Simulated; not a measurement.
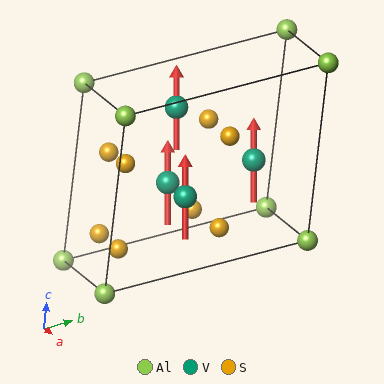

An orthographic spheres-only view of the structure, slightly off an axis. The simulation cell is outlined; an atom on or near a face, edge or corner is repeated at each equivalent position. Arrows are the site magnetic moments above 0.25 μB (those induced on non-metal atoms are left out); longer means larger, and red and blue are up and down (without spin-orbit coupling the axis itself is arbitrary).

This is the state reached for AlV4S8. Results below were computed with an electronic-structure code, DFT PBE, scalar-relativistic, plane waves, PAW; the settings were wavefunction cutoff 420 eV, 6×6×6 k-points, Gaussian smearing of 0.1 eV, collinear spins.

Question: Name the magnetic order and give the moments.

Answer: Ferromagnetic (within this cell). Site moments: 4 V +1.1 μB. The net spin moment of the whole cell is 5.0 μB, including what lies between the atoms and on sites without an arrow.

Its origin is a structure listed in the Materials Project. Atoms and cell were optimised with the program, DFT PBE, scalar-relativistic, plane waves, PAW.

Time and hardware: the PBE cell relaxation behind this (13 atoms in its input) took 62 s on 4 threads of Intel Xeon Platinum 8375C (Ice Lake), with a peak memory of 1 GiB. The host was shared, so the time is rough. The program was a development build.
